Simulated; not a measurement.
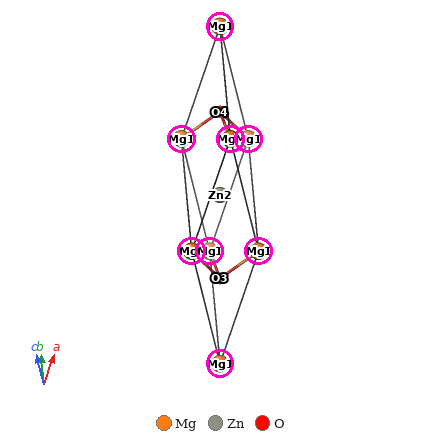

The system is MgZnO₂ (R-3m, No. 166; 4 atoms in the cell); the picture shows the reference structure. 
- Atom Mg1 is moved over a plane while all other atoms and the cell stay fixed (its periodic images move with it) (x along [1 0 0], y along [1 2 0], z along [0 0 1] of the conventional cell).
- The first coordinate is: shift of Mg1 along the Cartesian direction [1 1 0]; the second: shift of Mg1 along z.
- The scan uses a 5 × 5 grid; 10 points were computed and 9 follow by symmetry. At 6 points there is no value.
- Points are written as (first, second).
- Energies: eV per cell, counted from the lowest grid point.
- The reference cell is the one listed in the database, not relaxed at this level. The cutoff is low, so the map carries basis-set noise. The k-mesh is coarse, so small energy differences aren't converged.
- All numbers below come from an electronic-structure code, DFT PBE, scalar-relativistic, plane waves, PAW. Settings: cutoff 350 eV, k-mesh 6×6×6 (coarse), gaussian smearing 0.05 eV, no spin polarisation.

Its coordinates:

```yaml
crystal:
  lattice:
    - [1.52181, 0.87862, 4.94647]
    - [-1.52181, 0.87862, 4.94647]
    - [0.00000, -1.75724, 4.94647]
  atoms:
    - { symbol: Mg, position: [0.00000, 0.00000, 0.00000] }
    - { symbol: Zn, position: [0.50000, 0.50000, 0.50000] }
    - { symbol: O, position: [0.25291, 0.25291, 0.25291] }
    - { symbol: O, position: [0.74709, 0.74709, 0.74709] }
```

Range: shift of Mg1 along the Cartesian direction [1 1 0] from −0.6 to 0.6 Å; shift of Mg1 along z from −0.6 to 0.6 Å.

Question: What will the energy surface look like?

Answer: The lowest grid point is at (0.0 Å, 0.0 Å). The highest grid point, (−0.6 Å, −0.6 Å), lies 8.12 eV above the lowest.

```tsv
second ↓, first →	−0.6	−0.3	0.0	0.3	0.6
0.6	4.33	2.66	2.00	3.04	8.12
0.3	1.75	–	–	–	3.28
0.0	1.22	0.26	0.00	0.26	1.22
−0.3	3.28	–	–	–	1.75
−0.6	8.12	3.04	2.00	2.66	4.33
```

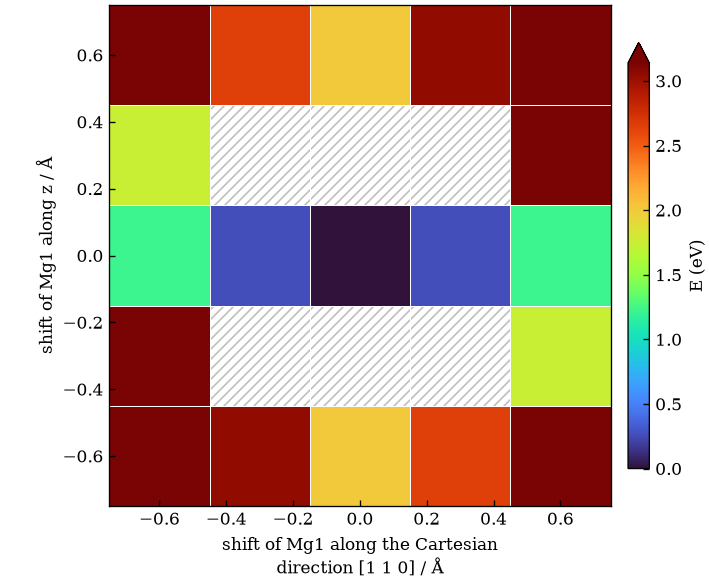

Drawn: one coloured cell a grid point, one colour for all values above the top of the scale, hatched blanks where no value was computed.
